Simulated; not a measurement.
A series of calculations on F

## 1. A change

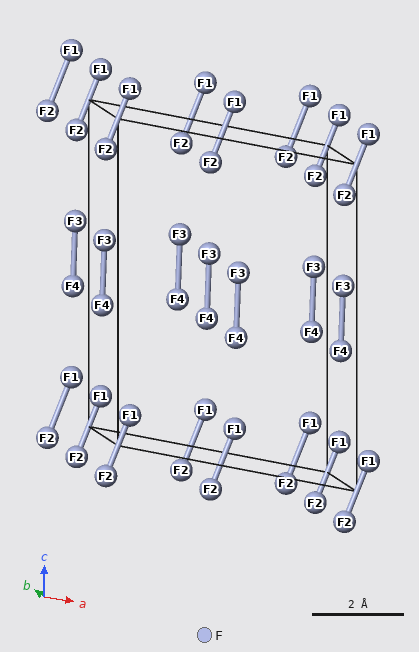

The starting point is a symmetric starting cell of F. A ball-and-stick model of the conventional cell (2 times the calculation's cell), repeated 1 × 2 × 1 with one cell outlined, seen slightly off an axis. Lengths and directions refer to the drawn axes.

Theory: DFT PBEsol, scalar-relativistic, plane waves, PAW. Set-up: plane-wave cutoff 420 eV; k-point mesh 10 × 10 × 4; occupations gaussian; smearing width 0.02 eV; no spin polarisation.

Change: The cell is strained by +6.0 % roughly along [3 0 −1], −0.1 % along b, −1.3 % along [1 0 2] (volume +4.5 %) and atoms are displaced by up to 0.31 Å (root mean square over those that move 0.25 Å) relative to the cell: F4 0.31 Å along [1 0 −2]. No relaxation follows. The starting cell wasn't computed here and needn't be at equilibrium, so pressure and forces aren't due to the change alone.

**Predict the response.**

Some distances before and after: F–F 1.443 → 1.788 to 2.035 Å. Contacts break: F3–F4 (1.45 → 2.04 Å). The space group stays C2/m (No. 12). The pressure is −11.4 GPa (not all of it need come from the change, since the unchanged cell can be under pressure at this level too). The principal stresses (compression positive) are −2.2 GPa roughly along a, −4.2 GPa along b, −27.9 GPa roughly along c. The largest forces, 2.7 eV/Å, act on F1 and F2; on F1 it points along [−1 0 −2]. The forces mostly point back along the displacements (cosine −0.89).

Drawn alike, the variant:

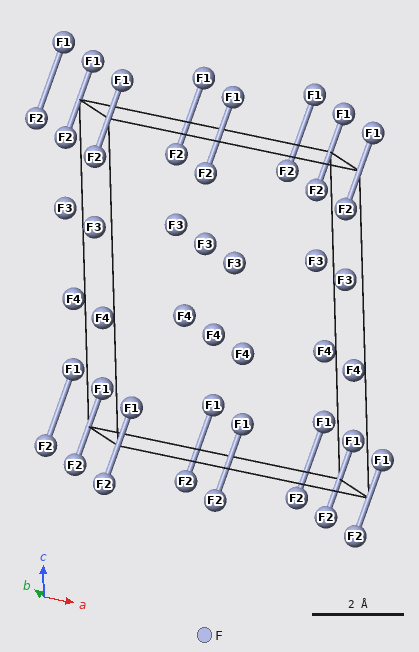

## 2. A change

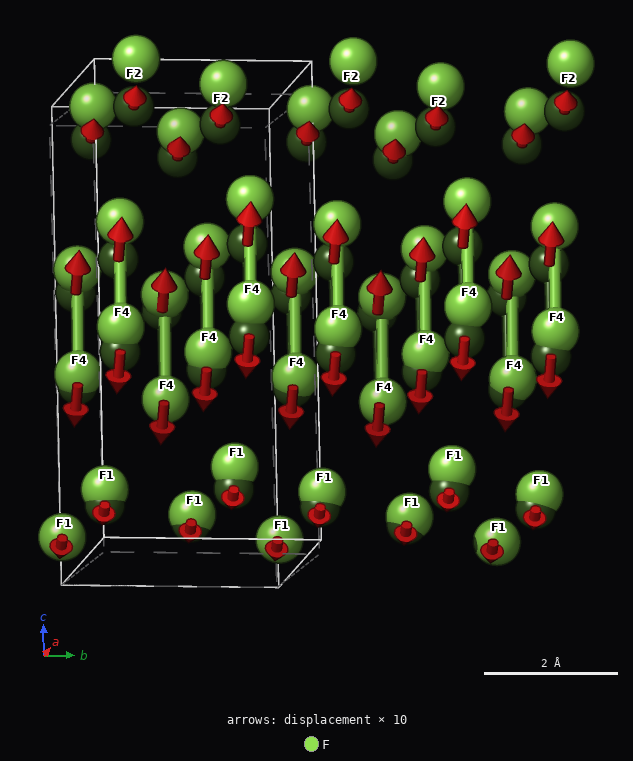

A symmetric starting cell of F, drawn pale, and a changed version of it, drawn solid. The red arrows show how the atoms are displaced (without the part that the change of the cell carries along), magnified 10 times. Besides, the cell is strained by +6.9 % along [1 0 1], +0.9 % along b, −2.3 % along [2 0 −1] (volume +5.3 %). Style: ball-and-stick. Shown: the conventional cell (2 times the calculation's cell), repeated 2 × 2 × 1 with one cell outlined, from a free direction. Lengths and directions refer to the drawn axes.

Method: DFT PBEsol, scalar-relativistic, plane waves, PAW. Set-up: plane-wave cutoff 420 eV; k-point mesh 10 × 10 × 4; occupations gaussian; smearing width 0.02 eV; no spin polarisation.

### How are the atoms displaced, and what does the calculation give?

Atoms are displaced by up to 0.08 Å (root mean square over those that move 0.06 Å) relative to the cell. No relaxation follows. The starting cell wasn't computed here and needn't be at equilibrium, so pressure and forces aren't due to the change alone. The pressure is −6.9 GPa (not all of it need come from the change, since the unchanged cell can be under pressure at this level too). The principal stresses (compression positive) are −21.0 GPa along [1 0 3] and 0.2 GPa across it. The largest forces, 3.9 eV/Å, act on 2 F atoms of the calculation's cell. The forces point partly back along the displacements (cosine −0.45). Near-neighbour distances before and after: F–F 1.443 → 1.453 to 1.605 Å. The space group stays C2/m (No. 12).

## 3. Distortion

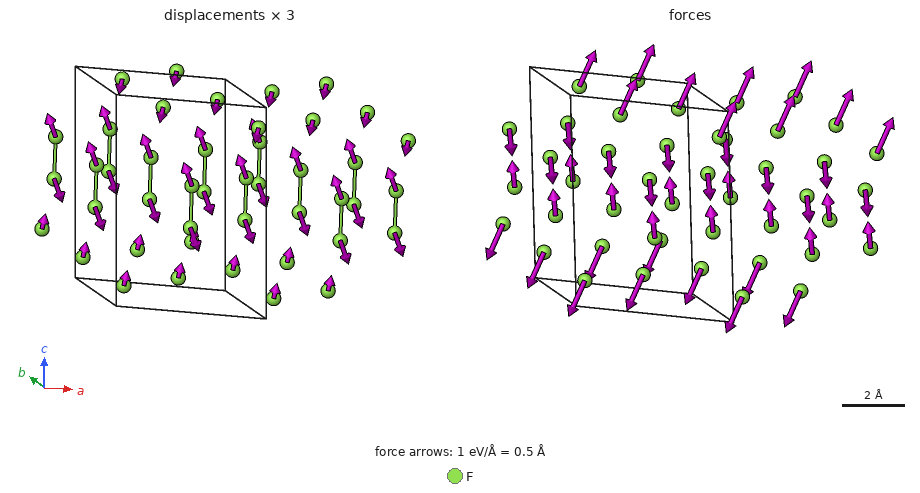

Left: a symmetric starting cell of F, with purple arrows for the displacements applied to it (without the part that the change of the cell carries along). Right: the displaced structure with the computed forces. Besides, the cell is strained by +6.0 % roughly along [3 0 −1], −0.1 % along b, −1.3 % along [1 0 2] (volume +4.5 %). A ball-and-stick model of the conventional cell (2 times the calculation's cell), repeated 2 × 2 × 1 with one cell outlined, seen from a free direction. Lengths and directions refer to the drawn axes.

All numbers below come from DFT PBEsol, scalar-relativistic, plane waves, PAW. Settings: plane-wave cutoff 420 eV; k-point mesh 10 × 10 × 4; occupations gaussian; smearing width 0.02 eV; no spin polarisation.

Question: Describe the distortion and the response.

Answer: Atoms are displaced by up to 0.31 Å (root mean square over those that move 0.25 Å) relative to the cell. No relaxation follows. The starting cell wasn't computed here and needn't be at equilibrium, so pressure and forces aren't due to the change alone. Some distances before and after: F–F 1.443 → 1.788 to 2.035 Å. Contacts break: F–F (1.45 → 2.04 Å). The space group stays C2/m (No. 12). The pressure is −11.4 GPa (not all of it need come from the change, since the unchanged cell can be under pressure at this level too). The principal stresses (compression positive) are −2.2 GPa roughly along a, −4.2 GPa along b, −27.9 GPa roughly along c. The largest forces, 2.7 eV/Å, act on 2 F atoms of the calculation's cell. The forces mostly point back along the displacements (cosine −0.89).

## 4. Distortion

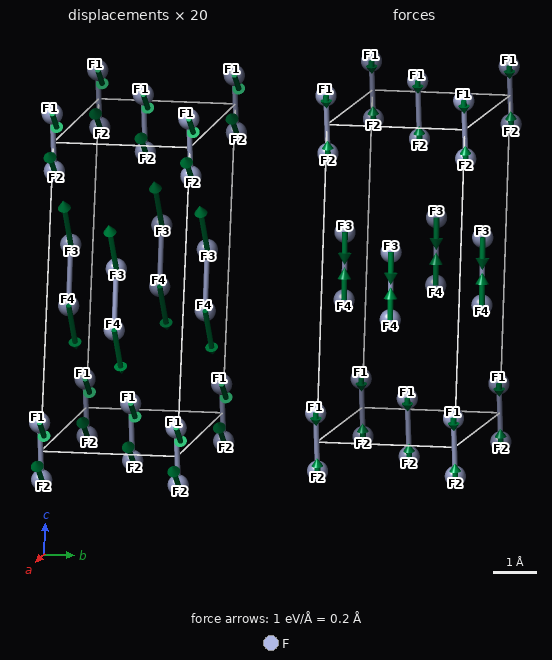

Left: a symmetric starting cell of F, with green arrows for the displacements applied to it (without the part that the change of the cell carries along). Right: the displaced structure with the computed forces. Besides, the cell is strained by +6.9 % along [1 0 1], +0.9 % along b, −2.3 % along [2 0 −1] (volume +5.3 %). A ball-and-stick model of the conventional cell (2 times the calculation's cell), seen slightly off an axis. Lengths and directions refer to the drawn axes.

The calculation used DFT PBEsol, scalar-relativistic, plane waves, PAW. Set-up: plane-wave cutoff 420 eV; k-point mesh 10 × 10 × 4; occupations gaussian; smearing width 0.02 eV; no spin polarisation.

Q: Where do the forces point?

A: Atoms are displaced by up to 0.08 Å (root mean square over those that move 0.06 Å) relative to the cell: F4 0.08 Å along [−3 0 −2]. No relaxation follows. The starting cell wasn't computed here and needn't be at equilibrium, so pressure and forces aren't due to the change alone. Among the bonded contacts that change: F–F 1.443 → 1.453 to 1.605 Å. The space group stays C2/m (No. 12). The pressure is −6.9 GPa (not all of it need come from the change, since the unchanged cell can be under pressure at this level too). The principal stresses (compression positive) are −21.0 GPa along [1 0 3] and 0.2 GPa across it. The largest forces, 3.9 eV/Å, act on F3 and F4; on F3 it points roughly along −c. The forces point partly back along the displacements (cosine −0.45).

Cost: of two timed runs behind this (PBEsol single point; inputs of 4 atoms), the shorter needed 4.9 s of wall time and the longer 5 s, on one thread (processor not recorded). Launch command: `dft run input.yaml --threads 1 --pin off --max-ram 1331MiB --backend cpu --events-out ev --progress --plain --runs-dir out`. The program was a development build.
